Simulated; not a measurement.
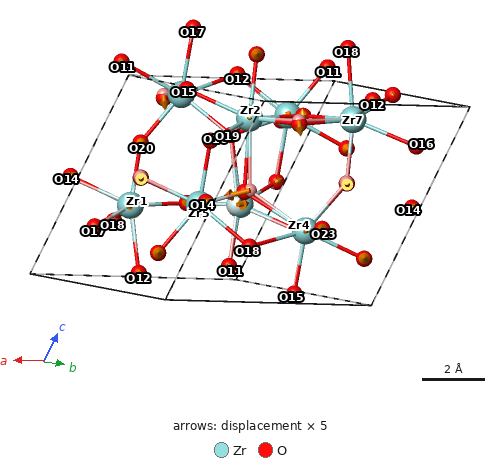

A relaxation of a defect cell of composition Zr8O15 (cell charge +2). The starting structure is drawn faded, the final one solid; orange arrows show the displacements, 5 times their true length.

The picture is a ball-and-stick view of the cell of the calculation (origin shifted), seen from a free direction.

Computed with DFT PBE, scalar-relativistic, plane waves, PAW. (plane-wave cutoff 420 eV; k-point mesh 2 × 2 × 2; occupations gaussian; smearing width 0.02 eV; mesh shifted by (0.5, 0.5, 0.5); collinear spin; atoms relaxed in a fixed cell; force threshold 0.03 eV/Å; at most 40 steps)

### What did the optimiser do to the structure, and how much energy did it gain?

The atom that moves furthest is an O atom (0.20 Å along [1 −2 −1]). By element the largest moves are O 0.20 Å, Zr 0.11 Å. The lattice vectors keep their values. Among the contacts that change: O–Zr 2.272 → 2.434 Å, Zr–Zr 3.522 → 3.409 Å, Zr–Zr 3.452 → 3.561 Å, Zr–Zr 3.345 → 3.263 Å. Among the angles between lasting bonds that change: Zr–O–Zr 113.9° → 126.7°, O–Zr–O 136.5° → 125.6°, Zr–O–Zr 124.3° → 116.4°. The energy falls by 0.453 eV per cell of the calculation in 4 geometry steps. Largest force component: 2 eV/Å at the start, 0.012 eV/Å at the end. The program noted that the starting moments weren't kept. Cost: 48 s on 8 threads of Arm Neoverse V1, with other jobs on the host, peak memory 1.5 GiB.

Limits of the set-up: the periodic images lie only 6.8 Å apart, so the values are limited by the cell's size; the cell is charged, on a uniform background, and energies carry no finite-size correction.
